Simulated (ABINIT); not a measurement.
One cell, run at 4 values of the k-point mesh.
- system: Te₂Pt (P-3m1, 3 atoms in the cell)
- method: Kohn-Sham DFT of a periodic cell, PBE, JTH PAW PBE v2.0 in ABINIT 10.8.3; cutoff 544.23 eV, Fermi–Dirac smearing of 0.05 eV
ΔE is the free energy less its value at the densest setting, 10×10×6.
Dashed lines or grey bands mark the tolerance: 1 meV/atom, 0.1 GPa and 0.005 eV/Å.
On logarithmic panels, open markers lie below the reference value and filled ones above.
The atoms sit off their equilibrium sites.
Values: 3×3×2, 5×5×3, 6×6×4 and 10×10×6.

Question: How do the results converge (to 1 meV/atom, 0.1 GPa and 0.005 eV/Å)?

Answer: The free energy is within 1 meV/atom of the densest setting's value from 6×6×4 on. That rests on a single mesh and may be a chance crossing. It is off by +5.9 meV/atom at 3×3×2 and −5.9 meV/atom at 5×5×3. The pressure is within 0.1 GPa of the densest setting's value from 5×5×3 on. It is 10.40 GPa at 3×3×2 and 9.83 GPa at 10×10×6. The largest force at the last setting but one, 6×6×4, is still more than 0.005 eV/Å from the densest setting's value, so the scan doesn't show it converged. It is off by 0.28 eV/Å at 3×3×2, 0.18 eV/Å at 5×5×3 and 0.03 eV/Å at 6×6×4. The energy doesn't approach its limit from one side: k-point sampling isn't variational. The system is metallic at this level, and the Fermi surface makes the k-point sum converge slowly and unevenly.

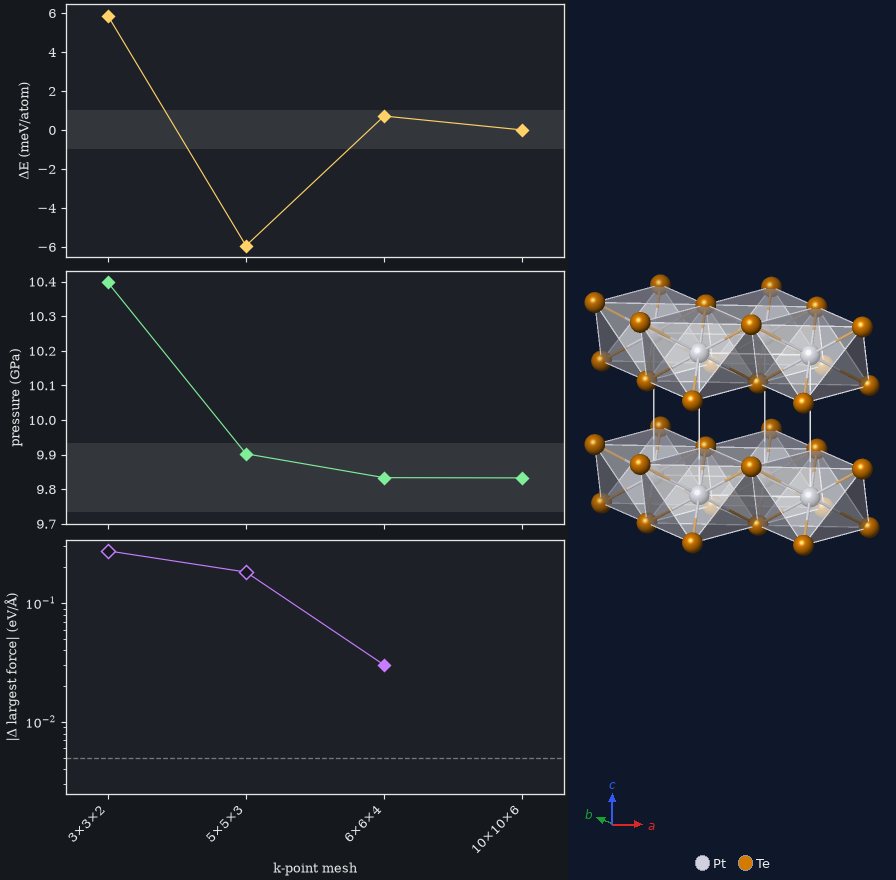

Beside the plot: the structure.

Timing: 4 timed runs behind this (PBE single point; inputs of 3 atoms) took 15 to 90 s of wall time each, on one thread of Arm Neoverse V1. Launch command: `abinit run.abi > log 2>&1`. The hosts were shared, so the times are rough.
